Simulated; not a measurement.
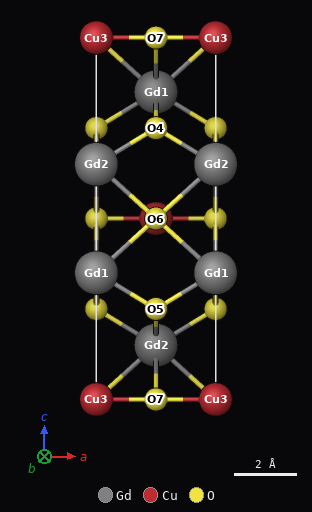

This is the input geometry for a relaxation of a crystal of Gd₂CuO₄ (set up in I4/mmm). The picture is a ball-and-stick view of the conventional cell (2 times the calculation's cell), seen along the b axis. Lengths and directions refer to the drawn axes.

All numbers below come from an electronic-structure code, DFT PBEsol+U, scalar-relativistic, plane waves, PAW.

Input file:
```yaml
crystal:
  lattice:
    - [-1.95146191, 1.95146191, 5.91960169]
    - [1.95146191, -1.95146191, 5.91960169]
    - [1.95146191, 1.95146191, -5.91960169]
  atoms:
    - { symbol: Gd, position: [0.35, 0.35, 0.0], spin: 7.53 }
    - { symbol: Gd, position: [0.65, 0.65, 0.0], spin: 7.53 }
    - { symbol: Cu, position: [0.0, 0.0, 0.0], spin: 0.12 }
    - { symbol: O, position: [0.75, 0.25, 0.5] }
    - { symbol: O, position: [0.25, 0.75, 0.5] }
    - { symbol: O, position: [0.5, 0.0, 0.5] }
    - { symbol: O, position: [0.0, 0.5, 0.5] }
basis:
  ecutwfc: 420
kpoints:
  mp_grid: { grid: [12, 12, 12] }
hamiltonian:
  xc: pbesol
  hubbard:
    sites:
      - { species: Gd, l: f, u_eff: 6.0 }
      - { species: Cu, l: d, u_eff: 4.0 }
scf:
  occupations: { method: gaussian, width: 0.05 }
  lower_state_search: "off"
output:
  forces: true
  stress: true
  eigenvalues: true
  populations: true
  hubbard: { sites: [{ species: Gd, l: f }] }
  write_density: true
  write_potential: true
  elf: true
  volumetric_format: npy
magnetization:
  spin_polarized: true
relax:
  adjacent_minimum: "off"
  f_tol: 0.005
  max_steps: 80
  cell: { stress_tol: 0.05 }
```

Command:
```bash
dft run input.yaml --threads 8 --pin off --max-ram 14336MiB --backend cpu --events-out ev --progress --plain --runs-dir out
```

> Where does the relaxation end?

The atoms keep their places relative to the cell (all moves are under 0.005 Å). Cell: a = b 3.903 → 3.872 Å (−0.8 %), c 11.839 → 11.799 Å (−0.3 %). Volume −1.9 %. Among the contacts that change: Gd1–Cu3 3.282 → 3.262 Å, Gd1–O4 2.283 → 2.265 Å, Cu3–O6 1.951 → 1.936 Å, Gd1–O6 2.639 → 2.625 Å. The space group stays I4/mmm (No. 139). The energy falls by 3.1 meV per atom in 6 accepted moves (8 points after the start). The largest force component goes from 0.27 to under 0.0001 eV/Å. The pressure goes from −3.36 to 0.00 GPa. At 2 points the geometry stayed and the basis and grid were re-selected for the new cell (energy shift of 0.8 meV per atom at most each time). The run took 3.6 min on 8 threads of Arm Neoverse V1, with other jobs on the host, peak memory 2.1 GiB.

History of the run:

| step | E − E(0), meV/atom | largest force component, eV/Å | pressure, GPa | volume, Å³/atom | note |
| --- | --- | --- | --- | --- | --- |
| 0 | 0.00 | 0.2690 | -3.36 | 12.882 |  |
| 1 | -3.32 | 0.1905 | 0.67 | 12.585 |  |
| 2 | -3.30 | 0.0459 | 0.40 | 12.631 |  |
| 3 | -3.88 | 0.0159 | -0.02 | 12.642 |  |
| 4 | -3.88 | 0.0071 | 0.00 | 12.644 |  |
| 5 | -3.88 | 0.0002 | 0.00 | 12.643 |  |
| 6 | -3.05 | 0.0007 | -0.11 | 12.643 | same geometry, new basis |
| 7 | -3.09 | 0.0000 | 0.00 | 12.634 |  |
| 8 | -3.05 | 0.0000 | 0.00 | 12.634 | same geometry, new basis |
